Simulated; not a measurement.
## A series of single points on Al$_{2}$O$_{3}$

System: Al$_{2}$O$_{3}$ (10 atoms in the cell).
Method: DFT r2SCAN, scalar-relativistic, plane waves, PAW, no spin polarisation.

The 9 runs differ only in the geometry, by a shift of atoms along one path in a fixed cell. The shift s is measured from run 5: O7 moves along the Cartesian direction (0.93, −0.37, 0.00), and Al1, Al2, Al3, Al4, O5, O8 and O9 with it in fixed proportion. The structure derives from a Materials Project entry.

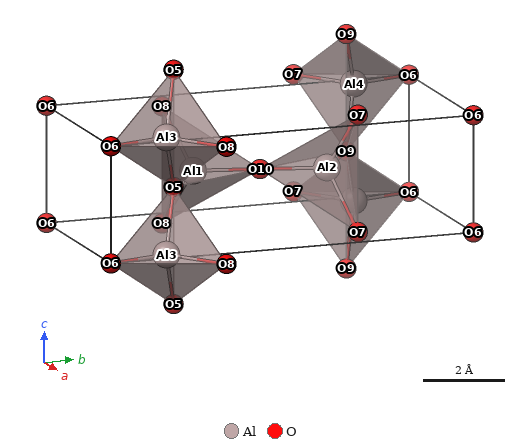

Figure 1. The structure of run 5 (polyhedral view of the cell of the calculation, seen slightly off an axis; polyhedra are completed across the faces of the cell; atoms are numbered from 1 in the order of the input). An atom can appear more than once, as a periodic image.

**Input of run 5**
```yaml
crystal:
  lattice:
    - [4.6289548192, 0.0, 0.0]
    - [0.0, 9.6087998593, 0.0]
    - [0.0, 0.0, 2.9954281786]
  atoms:
    - { symbol: Al, position: [0.4105145802, 0.3311705275, 0.5] }
    - { symbol: Al, position: [0.5894854198, 0.6688294725, 0.5] }
    - { symbol: Al, position: [0.9105145802, 0.1688294725, 0.0] }
    - { symbol: Al, position: [0.0894854198, 0.8311705275, 0.0] }
    - { symbol: O, position: [0.726630979, 0.2214392722, 0.5] }
    - { symbol: O, position: [0.0, 0.0, 0.0] }
    - { symbol: O, position: [0.773369021, 0.7214392722, 0.0] }
    - { symbol: O, position: [0.226630979, 0.2785607278, 0.0] }
    - { symbol: O, position: [0.273369021, 0.7785607278, 0.5] }
    - { symbol: O, position: [0.5, 0.5, 0.5] }
basis:
  ecutwfc: 500
kpoints:
  mp_grid: { grid: [6, 4, 8] }
hamiltonian:
  xc: r2scan
scf:
  occupations: { method: gaussian, width: 0.05 }
output:
  forces: true
  stress: true
  eigenvalues: true
```

Command:
```bash
dft run input.yaml --threads 2 --pin off --max-ram 5120MiB --backend cpu --events-out ev --progress --plain --runs-dir out
```

Lattice vectors (Å) and fractional positions of run 5:
```
   4.628955    0.000000    0.000000
   0.000000    9.608800    0.000000
   0.000000    0.000000    2.995428
Al  0.410515  0.331171  0.500000
Al  0.589485  0.668829  0.500000
Al  0.910515  0.168829  0.000000
Al  0.089485  0.831171  0.000000
O   0.726631  0.221439  0.500000
O   0.000000  0.000000  0.000000
O   0.773369  0.721439  0.000000
O   0.226631  0.278561  0.000000
O   0.273369  0.778561  0.500000
O   0.500000  0.500000  0.500000
```

Run 6 differs from it as follows:
```diff
-    - { symbol: Al, position: [0.4105145802, 0.3311705275, 0.5] }
-    - { symbol: Al, position: [0.5894854198, 0.6688294725, 0.5] }
-    - { symbol: Al, position: [0.9105145802, 0.1688294725, 0.0] }
-    - { symbol: Al, position: [0.0894854198, 0.8311705275, 0.0] }
-    - { symbol: O, position: [0.726630979, 0.2214392722, 0.5] }
+    - { symbol: Al, position: [0.4060714373, 0.3315411787, 0.5] }
+    - { symbol: Al, position: [0.5939285627, 0.6684588213, 0.5] }
+    - { symbol: Al, position: [0.9060714373, 0.1684588213, 0.0] }
+    - { symbol: Al, position: [0.0939285627, 0.8315411787, 0.0] }
+    - { symbol: O, position: [0.7206154424, 0.2202774903, 0.5] }
-    - { symbol: O, position: [0.773369021, 0.7214392722, 0.0] }
-    - { symbol: O, position: [0.226630979, 0.2785607278, 0.0] }
-    - { symbol: O, position: [0.273369021, 0.7785607278, 0.5] }
+    - { symbol: O, position: [0.7793845576, 0.7202774903, 0.0] }
+    - { symbol: O, position: [0.2206154424, 0.2797225097, 0.0] }
+    - { symbol: O, position: [0.2793845576, 0.7797225097, 0.5] }
```

**Results, with one run withheld**

```tsv
run	shift s of O7 (Å)	free energy per atom, from the lowest run given (meV)	pressure (GPa)	gap on the mesh (eV)	force along the path (eV/Å)
1	−0.1500	0.92	1.39	4.16	0.148
2	−0.1200	0.52	1.10	4.15	0.121
3	−0.0900	0.20	0.77	4.14	0.088
4	−0.0600	0.00	0.40	4.13	0.047
5	0.0000	0.01	−0.43	4.11	−0.058
6	0.0300	?	?	?	?
7	0.0600	0.77	−1.40	4.08	−0.203
8	0.0750	1.11	−1.66	4.07	−0.246
9	0.0900	1.51	−1.92	4.05	−0.293
```

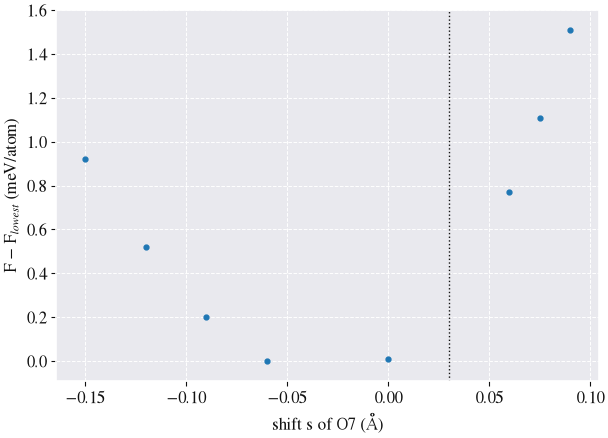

Figure 2. Free energy per atom of the runs given; the dotted line marks run 6.

Estimate the energy of run 6 from the others.

A cubic polynomial in the coordinate, fitted to the 8 runs given, misses them by under 0.01 meV per atom. With x = s + 0.0244, it reads F = −0.075657 + 1.0832 x + 92.519 x² + 166.2 x³ (meV per atom). At run 6 it gives 0.28 meV per atom, and the run itself gives 0.28. The slope of the fit gives a force −dF/ds of −0.126 eV/Å along the path (summed over the atoms that move), and the printed forces give −0.125 eV/Å. The fit has its minimum at s = −0.0303 Å. The gap on the mesh goes, without turning, from 4.16 eV in run 1 to 4.05 eV in run 9; run 6 has 4.09 eV. These are gaps of this functional on this mesh, which can miss the band edges; they aren't the measured gap.

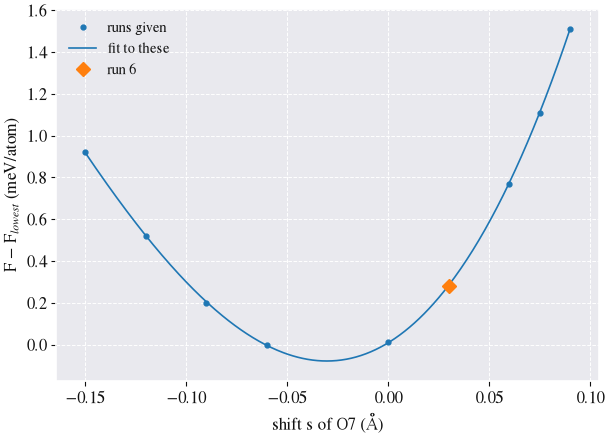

Figure 3. The fit and the withheld run.

**Output, shortened to warnings, some set-up lines, iterations and results (run 6)**
```
Basis set: ecut = 500 eV, 3421 PW (Γ), exchange–correlation on 144×288×96 points (64 copies of the dense FFT grid, shifted against one another)
Symmetry: 8 space group operations
k-points: 60 of 192
Initial density: superposition of atomic densities (neutral atoms: chi_scale 0, normalization atom), corrected by the library's trained network
[...]
SCF iter   1: F=—  HF=-5588.999573 eV  |F-HF|=—  |Δ(HF+E_count)|=         —  Δρ=6.24e-3  dr2=5.49e-2  dr2_τ=6.15e-1  ethr=1.77e-3  ⟨swp⟩=6.6  Hψ=10458  notcnv=0  defer=15
SCF iter   2: F=—  HF=-5589.291722 eV  |F-HF|=—  |Δ(HF+E_count)|=   2.92e-1  Δρ=3.99e-3  dr2=1.30e-2  dr2_τ=1.62e-3  ethr=1.14e-4  ⟨swp⟩=3.0  Hψ=4751  notcnv=0  defer=190
SCF iter   3: F=—  HF=-5589.289862 eV  |F-HF|=—  |Δ(HF+E_count)|=   1.86e-3  Δρ=1.01e-3  dr2=1.50e-3  dr2_τ=2.06e-4  ethr=2.70e-5  ⟨swp⟩=2.7  Hψ=3180  notcnv=0  defer=130
SCF iter   4: F=—  HF=-5589.289619 eV  |F-HF|=—  |Δ(HF+E_count)|=   2.43e-4  Δρ=4.13e-4  dr2=1.74e-4  dr2_τ=3.12e-5  ethr=3.13e-6  ⟨swp⟩=2.0  Hψ=3050  notcnv=0  defer=130
SCF iter   5: F=—  HF=-5589.289598 eV  |F-HF|=—  |Δ(HF+E_count)|=   2.06e-5  Δρ=1.10e-4  dr2=2.24e-5  dr2_τ=1.58e-6  ethr=3.63e-7  ⟨swp⟩=2.0  Hψ=3050  notcnv=0  defer=130
SCF iter   6: F=—  HF=-5589.289603 eV  |F-HF|=—  |Δ(HF+E_count)|=   4.62e-6  Δρ=3.47e-5  dr2=2.24e-6  dr2_τ=8.82e-8  ethr=4.66e-8  ⟨swp⟩=2.3  Hψ=3068  notcnv=0  defer=130
SCF iter   7: F=—  HF=-5589.289604 eV  |F-HF|=—  |Δ(HF+E_count)|=   7.45e-7  Δρ=1.48e-5  dr2=3.25e-7  dr2_τ=1.01e-8  ethr=4.67e-9  ⟨swp⟩=2.1  Hψ=3283  notcnv=0  defer=130
SCF iter   8: F=-5589.289604 eV  HF=-5589.289604 eV  |F-HF|=3.55e-9  |Δ(HF+E_count)|=   2.43e-8  Δρ=3.27e-6  dr2=1.66e-8  dr2_τ=2.88e-10  ethr=2.08e-10  ⟨swp⟩=10.8  Hψ=8836  …
SCF 1 converged in 8 iterations: F = -5589.289604 eV  dr2 = 1.66e-8
SCF converged after 8 iterations
Free energy (F): -5589.289604 eV
Harris-Foulkes:  -5589.289604 eV  (|F-HF|=3.55e-9)
Internal energy: -5589.289604 eV  (E = F + TS)
E sigma→0 (E₀):  -5589.289604 eV
Fermi energy:    4.914840 eV
--- Per-component energies (eV) ---
  E_band       = -211.172963
  E_kinetic    = 1177.678173
  E_local      = -2995.810535  (includes V_loc(G=0)·N_el)
  E_nonlocal   = 322.321305
  E_hartree    = 1124.478203
  E_xc         = -594.374294
  E_vxc        = -770.816449  (∫ρ·V_xc dr)
  E_paw        = -2858.016991  (= ΣΔE_a)
  E_vpaw       = -242.098412  (= ΣTr[D̂ρ^β])
  E_aug_tail   = 0.006194  (compensation charges beyond the density's cutoff)
  E_vtau       = 48.584189  (kinetic-family band-sum trace: ∫τ·v_τ [+ j·A + Jᵃ·Aᵃ] dr)
  E_ewald      = -1765.139581
  E_core_change = -0.432078  (= ΣΔE_core)
  E_smearing   = -0.000000  (= −TS)
  E_closure    = 0.000000  (closes the sum)
  Σ components = -5589.289604   (vs F -5589.289604, Δ=0.00e0)
--- Forces (eV/Å), atoms counted from 1 ---
  atom   1  Al     0.02167203     0.00369114    -0.00000000
  atom   2  Al    -0.02167203    -0.00369114     0.00000000
  atom   3  Al     0.02167203    -0.00369114    -0.00000000
  atom   4  Al    -0.02167203     0.00369114     0.00000000
  atom   5  O      0.01430461     0.00952635     0.00000000
  atom   6  O      0.00000000     0.00000000     0.00000000
  atom   7  O     -0.01430461     0.00952635    -0.00000000
  atom   8  O      0.01430461    -0.00952635     0.00000000
  atom   9  O     -0.01430461    -0.00952635    -0.00000000
  atom  10  O      0.00000000     0.00000000    -0.00000000
  max |Σ_I F_I| component: 1.73e-18 eV/Å
--- Stress (GPa, compression-positive) ---
       -0.991961       0.000000       0.000000
        0.000000      -1.105126       0.000000
        0.000000       0.000000      -0.591928
  P = ⅓ Tr σ = -0.8963 GPa (-8.963 kbar)
```

Timing: 9 timed runs behind this (r2SCAN single point; inputs of 10 atoms) needed 18 to 21 s of wall time each (median 19 s), on 2 threads of Intel Xeon Platinum 8259CL (Skylake/Cascade Lake) or Intel Xeon Platinum 8488C (Sapphire Rapids). The hosts were shared, so the times are rough. The program was a development build.
